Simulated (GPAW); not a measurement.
# BAs (F-43m) in GPAW: convergence with plane-wave cutoff (eV)

Aim: find how far plane-wave cutoff (eV) must go before the results for BAs settle, at PBE. This setting moves, with any that are tied to it; all else stays.

Program: GPAW 26.7.0. These are calculated values, not measurements. Logs are shortened: lines on timing, memory, paths and dates and some standing lists are left out, and cuts for length are marked. The log counts tension as positive stress, the text compression.

## Step 1: The crystal as given

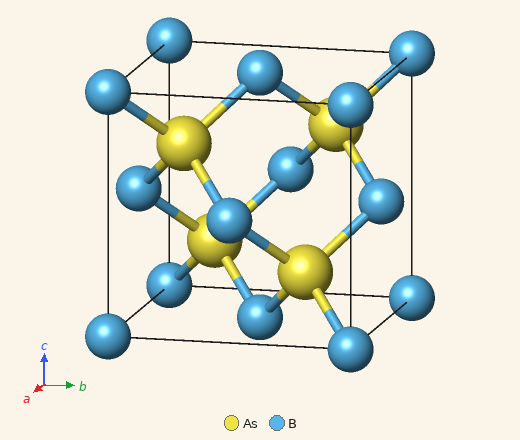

The structure, seen slightly off an axis (arsenic yellow, boron blue).

## Step 2: With plane-wave cutoff (eV) 300

Contents of run.py:

```python
from ase.dft.bandgap import bandgap
from ase.io import read, write
from ase.units import GPa
from gpaw import GPAW, PW

atoms = read('POSCAR')

calc = GPAW(mode=PW(300),
            xc='PBE',
            kpts={'size': (10, 10, 10), 'gamma': True},
            occupations={'name': 'fermi-dirac', 'width': 0.05},
            nbands=11,
            convergence={'density': 1e-05, 'energy': 1e-05},
            maxiter=100,
            txt='gpaw.txt')
atoms.calc = calc
energy = atoms.get_potential_energy()
forces = atoms.get_forces()
stress = atoms.get_stress()
calc.write('gs.gpw')
write('result.traj', atoms)
print(f'Energy: {energy:.6f} eV')
print('Forces (eV/A):')
print(forces.round(4))
print('Stress (GPa):', (stress / GPa).round(3))
print('Fermi level:', round(calc.get_fermi_level(), 4), 'eV')
print(f'Gap: {bandgap(calc)[0]:.4f} eV, direct: {bandgap(calc, direct=True)[0]:.4f} eV')
```

Contents of POSCAR:

```
BAs
1.0
    0.0000000000      2.3885000000      2.3885000000
    2.3885000000      0.0000000000      2.3885000000
    2.3885000000      2.3885000000      0.0000000000
As B
1 1
Direct
    0.7500000000      0.7500000000      0.7500000000
    0.0000000000      0.0000000000      0.0000000000
```

Potentials or basis: GPAW PAW data sets (gpaw-data 1.2.1), pw.

Launch:

```bash
OMP_NUM_THREADS=1 python run.py
```

It took 5.3 s on 1 thread of Arm Neoverse V1, shared host; peak memory 0.12 GiB.

What came out:

- Free energy: -11.2429 eV
- Pressure: 0.4 GPa
- Band gap on the k mesh: 1.17 eV, indirect (least direct gap 3.29 eV)

## Step 3: With plane-wave cutoff (eV) 350

run.py, as its differences from that of step 2:

```diff
@@ -7,3 +7,3 @@
 
-calc = GPAW(mode=PW(300),
+calc = GPAW(mode=PW(350),
             xc='PBE',
```

POSCAR is that of step 2.

Potentials or basis: GPAW PAW data sets (gpaw-data 1.2.1), pw.

Launch:

```bash
OMP_NUM_THREADS=1 python run.py
```

It took 5.7 s on 1 thread of Arm Neoverse V1, shared host; peak memory 0.12 GiB.

What came out:

| Property | Result |
| --- | --- |
| Free energy | -11.3383 eV |
| Pressure | 1.9 GPa |
| Band gap on the k mesh | 1.18 eV, indirect (least direct gap 3.29 eV) |

## Step 4: With plane-wave cutoff (eV) 400

run.py, as its differences from that of step 3:

```diff
@@ -7,3 +7,3 @@
 
-calc = GPAW(mode=PW(350),
+calc = GPAW(mode=PW(400),
             xc='PBE',
```

POSCAR is that of step 3.

Launch:

```bash
OMP_NUM_THREADS=1 python run.py
```

Wall time 5.8 s (1 thread of Arm Neoverse V1, shared host); peak memory 0.13 GiB.

What came out:

* Free energy: -11.3777 eV
* Pressure: 2.7 GPa
* Band gap on the k mesh: 1.18 eV, indirect (least direct gap 3.29 eV)

## Step 5: With plane-wave cutoff (eV) 500

run.py, as its differences from that of step 4:

```diff
@@ -7,3 +7,3 @@
 
-calc = GPAW(mode=PW(400),
+calc = GPAW(mode=PW(500),
             xc='PBE',
```

POSCAR is that of step 4.

Launch:

```bash
OMP_NUM_THREADS=1 python run.py
```

Wall time 9.5 s (1 thread of Arm Neoverse V1, shared host); peak memory 0.13 GiB.

What came out:

```yaml
Free_energy: -11.3942 eV
Pressure: 3.3 GPa
Band_gap_on_the_k_mesh: 1.18 eV, indirect (least direct gap 3.29 eV)
```

## Step 6: With plane-wave cutoff (eV) 600

run.py, as its differences from that of step 5:

```diff
@@ -7,3 +7,3 @@
 
-calc = GPAW(mode=PW(500),
+calc = GPAW(mode=PW(600),
             xc='PBE',
```

POSCAR is that of step 5.

Potentials or basis: GPAW PAW data sets (gpaw-data 1.2.1), pw.

Launch:

```bash
OMP_NUM_THREADS=1 python run.py
```

Run time: 8.7 s. Hardware: 1 thread of Arm Neoverse V1, shared host; peak memory 0.14 GiB.

The run converged. Its results:

```
Free energy            : -11.3975 eV
Pressure               : 3.3 GPa
Band gap on the k mesh : 1.18 eV, indirect (least direct gap 3.29 eV)
```

## Step 7: With plane-wave cutoff (eV) 700

run.py, as its differences from that of step 6:

```diff
@@ -7,3 +7,3 @@
 
-calc = GPAW(mode=PW(600),
+calc = GPAW(mode=PW(700),
             xc='PBE',
```

POSCAR is that of step 6.

Launch:

```bash
OMP_NUM_THREADS=1 python run.py
```

Wall time 14 s (1 thread of Arm Neoverse V1, shared host); peak memory 0.15 GiB.

It converged, with:

```yaml
Free_energy: -11.4016 eV
Pressure: 3.3 GPa
Band_gap_on_the_k_mesh: 1.18 eV, indirect (least direct gap 3.29 eV)
```

## Step 8: With plane-wave cutoff (eV) 800

run.py, as its differences from that of step 7:

```diff
@@ -7,3 +7,3 @@
 
-calc = GPAW(mode=PW(700),
+calc = GPAW(mode=PW(800),
             xc='PBE',
```

POSCAR is that of step 7.

Launch:

```bash
OMP_NUM_THREADS=1 python run.py
```

It took 16 s on 1 thread of Arm Neoverse V1, shared host; peak memory 0.16 GiB.

It converged, with:

```yaml
Free_energy: -11.4056 eV
Pressure: 3.3 GPa
Band_gap_on_the_k_mesh: 1.18 eV, indirect (least direct gap 3.29 eV)
```

## Step 9: With plane-wave cutoff (eV) 1000

run.py, as its differences from that of step 8:

```diff
@@ -7,3 +7,3 @@
 
-calc = GPAW(mode=PW(800),
+calc = GPAW(mode=PW(1000),
             xc='PBE',
```

POSCAR is that of step 8.

Potentials or basis: GPAW PAW data sets (gpaw-data 1.2.1), pw.

Launch:

```bash
OMP_NUM_THREADS=1 python run.py
```

Run time: 16 s. Hardware: 1 thread of Arm Neoverse V1, shared host; peak memory 0.17 GiB.

Results (log left out):

```
Free energy            : -11.4104 eV
Pressure               : 3.3 GPa
Band gap on the k mesh : 1.18 eV, indirect (least direct gap 3.29 eV)
```

## Step 10: With plane-wave cutoff (eV) 1200

run.py, as its differences from that of step 9:

```diff
@@ -7,3 +7,3 @@
 
-calc = GPAW(mode=PW(1000),
+calc = GPAW(mode=PW(1200),
             xc='PBE',
```

POSCAR is that of step 9.

Potentials or basis: GPAW PAW data sets (gpaw-data 1.2.1), pw.

Launch:

```bash
OMP_NUM_THREADS=1 python run.py
```

gpaw.txt:

```text
__  _  _
 | _ |_)|_||  |
 |__||  | ||/\| - 26.7.0

Input parameters:
  mode=PW(ecut=1200.0),
  convergence={'density': 1e-05, 'energy': 1e-05},
  kpts=MonkhorstPack(size=(10, 10, 10), gamma=True),
  maxiter=100,
  nbands=11,
  occupations=Occupations(name='fermi-dirac', width=0.05),
  xc=XC(name='PBE')

Diagonalizing LCAO Hamiltonian
Converting LCAO to pw mode

                   As

       B

Atoms  # Å, Bohr magnetons
|   | symbol |        x |        y |        z |    initial magnetic moments |
|---|--------|----------|----------|----------|-----------------------------|
| 0 |     As | 3.582750 | 3.582750 | 3.582750 | ( 0.0000,  0.0000,  0.0000) |
| 1 |      B | 0.000000 | 0.000000 | 0.000000 | ( 0.0000,  0.0000,  0.0000) |

Unit cell  # Å
| periodic |        x |        y |        z |  lengths |    angles |
|----------|----------|----------|----------|----------|-----------|
|      yes | 0.000000 | 2.388500 | 2.388500 | 3.377849 | 60.000000 |
|      yes | 2.388500 | 0.000000 | 2.388500 | 3.377849 | 60.000000 |
|      yes | 2.388500 | 2.388500 | 0.000000 | 3.377849 | 60.000000 |

Number of symmetries: 24
Symmetry operations  # r_c * U_cc + t_c -> r_c
|    | kind |            matrix            |
|----|------|------------------------------|
|  0 |  E   |  1, 0, 0,  0, 1, 0,  0, 0, 1 |
|  1 |  σ   |  1, 0, 0,  0, 0, 1,  0, 1, 0 |
|  2 |  σ   |  1, 0,-1,  0, 1,-1,  0, 0,-1 |
|  3 |  C3  |  1, 0,-1,  0, 0,-1,  0, 1,-1 |
|  4 |  C3  |  1,-1, 0,  0,-1, 1,  0,-1, 0 |
|  5 |  σ   |  1,-1, 0,  0,-1, 0,  0,-1, 1 |
|  6 |  σ   |  0, 1, 0,  1, 0, 0,  0, 0, 1 |
|  7 |  C3  |  0, 1, 0,  0, 0, 1,  1, 0, 0 |
|  8 |  C2  |  0, 1,-1,  1, 0,-1,  0, 0,-1 |
|  9 |  S4  |  0, 1,-1,  0, 0,-1,  1, 0,-1 |
| 10 |  C3  |  0, 0, 1,  1, 0, 0,  0, 1, 0 |
| 11 |  σ   |  0, 0, 1,  0, 1, 0,  1, 0, 0 |
| 12 |  S4  |  0, 0,-1,  1, 0,-1,  0, 1,-1 |
| 13 |  C3  |  0, 0,-1,  0, 1,-1,  1, 0,-1 |
| 14 |  S4  |  0,-1, 1,  1,-1, 0,  0,-1, 0 |
| 15 |  C2  |  0,-1, 1,  0,-1, 0,  1,-1, 0 |
| 16 |  C3  |  0,-1, 0,  1,-1, 0,  0,-1, 1 |
| 17 |  S4  |  0,-1, 0,  0,-1, 1,  1,-1, 0 |
| 18 |  S4  | -1, 1, 0, -1, 0, 1, -1, 0, 0 |
| 19 |  C3  | -1, 1, 0, -1, 0, 0, -1, 0, 1 |
| 20 |  C3  | -1, 0, 1, -1, 1, 0, -1, 0, 0 |
| 21 |  S4  | -1, 0, 1, -1, 0, 0, -1, 1, 0 |
| 22 |  σ   | -1, 0, 0, -1, 1, 0, -1, 0, 1 |
| 23 |  C2  | -1, 0, 0, -1, 0, 1, -1, 1, 0 |

BZ-sampling:
  Number of BZ points: 1000
  Number of IBZ points: 47

  Monkhorst-Pack size: [10, 10, 10]
  Monkhorst-Pack shift: [0.05, 0.05, 0.05]

K-points  # in reciprocal-cell coordinates
|     |                                coordinates |     weight |
|-----|--------------------------------------------|------------|
|   0 | (  0.00000000,   0.00000000,   0.00000000) | 0.00100000 |
|   1 | (  0.10000000,   0.10000000,   0.00000000) | 0.00600000 |
|   2 | (  0.10000000,   0.10000000,   0.10000000) | 0.00800000 |
|   3 | (  0.20000000,   0.10000000,   0.10000000) | 0.01200000 |
|   4 | (  0.20000000,   0.20000000,   0.00000000) | 0.00600000 |
|   5 | (  0.20000000,   0.20000000,   0.10000000) | 0.02400000 |
|   6 | (  0.20000000,   0.20000000,   0.20000000) | 0.00800000 |
|   7 | (  0.30000000,   0.20000000,   0.10000000) | 0.02400000 |
|   8 | (  0.30000000,   0.20000000,   0.20000000) | 0.02400000 |
|   9 | (  0.30000000,   0.30000000,   0.00000000) | 0.00600000 |
| ... |                                            |            |
|  46 | (  0.50000000,   0.50000000,   0.50000000) | 0.00400000 |

Plane wave coefficients: 2637
Cutoff: 1200.0 eV

Spin-components: 1 (collinear spins)
Bands:           11
Projectors:      10
Spin-degeneracy: 2
Datatype:        complex128

Parallelization:
  kpt:    1
  domain: 1
  band:   1

Density:
  Valence electrons: 8.0
  Components: 1
  Grid points: [27 27 27]
  Charge: 0.0  # |e|

Potential:
  Grid points: [27 27 27]

species:
  As:
    name:    Arsenic
    Z:       33.0
    valence: 5
    core:    28
    charge:  0.0  # [|e|]
    compensation charges:
      type: gauss
      rc: 0.33  # [Å]
      lmax: 2
    cutoffs:
      filter: 1.87  # [Å]
      core: 2.96  # [Å]
    projectors
    | kind |    occ | energy [eV] | rcut [Å] |
    |------|--------|-------------|----------|
    |   4s |  2.000 |     -14.487 |    1.058 |
    |   4p |  3.000 |      -5.196 |    1.058 |
    |    s |        |      12.725 |    1.058 |
    |    p |        |      22.016 |    1.058 |
    |    d |        |       0.000 |    1.058 |

    Using partial waves for As as LCAO basis

  B:
    name:    Boron
    Z:       5.0
    valence: 3
    core:    2
    charge:  0.0  # [|e|]
    compensation charges:
      type: gauss
      rc: 0.20  # [Å]
      lmax: 2
    cutoffs:
      filter: 1.14  # [Å]
      core: 1.38  # [Å]
    projectors
    | kind |    occ | energy [eV] | rcut [Å] |
    |------|--------|-------------|----------|
    |   2s |  2.000 |      -9.443 |    0.635 |
    |   2p |  1.000 |      -3.606 |    0.635 |
    |    s |        |      17.768 |    0.635 |
    |    p |        |      23.605 |    0.635 |
    |    d |        |       0.000 |    0.635 |

    Using partial waves for B as LCAO basis

Reference energy: -62172.463167  # eV

eigensolver:
  PPCG
  Converge bands: occupied
  niter=2

density mixing:
  MSR1-Mixer
  Pratt-step length: 0.05
  Maximum mixing coefficient: 0.75
  Old densities: 10
  SVD Regularization: 0.005
  Good broyden scale: 1.0
  Trust region scale: 1.0
  Backstep threshold: 4.0
  History deletion threshold: 6.0
  Fourier metric: weight=20.0, sigma=0.015

occupation numbers:
  Fermi-Dirac:
    width: 0.0500  # eV

poisson solver:
  ecut: 9600.0  # eV

xc functional:
  name: PBE with 2 nearest neighbor stencil

convergence criteria:
- Maximum integral of absolute [dens]ity change: 1e-05 electrons / valence electron
- Maximum [total energy] change in last 3 cyles: 1e-05 eV / valence electron
- Maximum integral of absolute [eigenst]ate change: 4e-08 eV^2 / valence electron
maximum number of iterations: 100

SCF iterations
|iter     | |      energy | eigst |  dens |
|---------|-|-------------|-------|-------|
|iter:   1| |  -11.989853 | -0.23 |       |
|iter:   2| |  -11.871949 | -2.32 | -0.72 |
|iter:   3| |  -11.413614 | -1.67 | -0.76 |
|iter:   4| |  -11.411210 | -3.15 | -1.44 |
|iter:   5| |  -11.411647 | -4.02 | -1.89 |
|iter:   6| |  -11.411676 | -5.63 | -2.65 |
|iter:   7| |  -11.411676c| -7.42c| -3.61 |
|iter:   8| |  -11.411676c| -8.52c| -4.13 |
|iter:   9| |  -11.411676c| -9.43c| -5.39c|

Converged in 9 steps
Energy contributions relative to reference atoms: (reference = -62172.463167)

Energy contributions:
  Kinetic:          20.118628
  Coulomb:         -17.809444
  Zero:             -0.002839
  External:          0.000000
  Xc:              -13.718020
  Entropy:          -0.000000
  Spinorbit:         0.000000
  ----------------------------
  Free energy:     -11.411676
  Extrapolated:    -11.411676

dipole moment: (-3.237543, -3.237543, -3.237543)  # |e|*Ang

Fermi level: 8.550
Eigenvalues  # (at kpt = [0.000, 0.000, 0.000])
| band index |      eig [eV] | occ [0-2] |
|------------|---------------|-----------|
|          0 |        -7.417 |     2.000 |
|          1 |         7.976 |     2.000 |
|          2 |         7.976 |     2.000 |
|          3 |         7.976 |     2.000 |
|          4 |        11.269 |     0.000 |
|          5 |        11.269 |     0.000 |
|          6 |        11.269 |     0.000 |
|          7 |        12.695 |     0.000 |
|          8 |        17.621 |     0.000 |
|          9 |        21.060 |     0.000 |
|         10 |        21.064 |     0.000 |

Gap: 1.182 eV
Transition (v -> c):
  (s=0, k=0, n=3, [0.00, 0.00, 0.00]) -> (s=0, k=24, n=4, [0.40, 0.40, 0.00])
Direct/indirect transitions are different
Direct gap: 3.293 eV
Transition at: (s=0, k=0, n=3, [0.00, 0.00, 0.00])

Forces  # eV/Ang
|       x |        y |       z |
|---------|----------|---------|
| 0.00000 | -0.00000 | 0.00000 |  # As   0
| 0.00000 |  0.00000 | 0.00000 |  # B    1

Stress tensor  # eV/Ang^3
|         x |         y |         z |
|-----------|-----------|-----------|
| -0.021023 |  0.000000 | -0.000000 |
|  0.000000 | -0.021023 | -0.000000 |
| -0.000000 | -0.000000 | -0.021023 |

# Writing to gs.gpw (mode='')
```

Wall time 25 s (1 thread of Arm Neoverse V1, shared host); peak memory 0.19 GiB.

What came out:

- Free energy: -11.4117 eV
- Pressure: 3.4 GPa
- Band gap on the k mesh: 1.18 eV, indirect (least direct gap 3.29 eV)

## Step 11: The series at a glance

```
plane-wave cutoff (eV)  energy less the tightest run, at zero smearing (meV/atom)  pressure (GPa)  gap on the mesh (eV)  SCF cycles  CPU time (s)  peak memory (GiB)
                   300                                                      84.39            0.44                 1.172           9           5.2               0.12
                   350                                                      36.67            1.85                 1.178           9           5.6               0.12
                   400                                                      17.00            2.75                 1.184           9           5.8               0.13
                   500                                                       8.72            3.31                 1.184           9           9.5               0.13
                   600                                                       7.09            3.32                 1.183           9           8.6               0.14
                   700                                                       5.06            3.28                 1.183           9            14               0.15
                   800                                                       3.04            3.28                 1.182           9            16               0.16
                  1000                                                       0.66            3.33                 1.182           9            16               0.17
                  1200                                                       0.00            3.37                 1.182           9            25               0.19
```

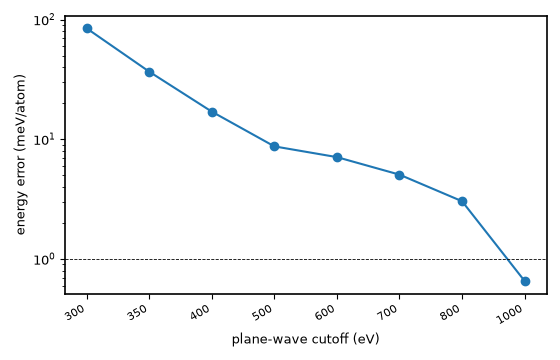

Size of the energy error against the tightest run, which is left out; errors under 0.01 meV/atom are drawn at 0.01, and the dashed line marks 1 meV/atom.

Against the tightest run, the energy stays within 1 meV/atom from 1000 on; the pressure stays within 0.1 GPa from 500 on; the gap on the mesh stays within 0.01 eV from 300 on. The tightest run that finished is the yardstick and may itself not be fully converged.
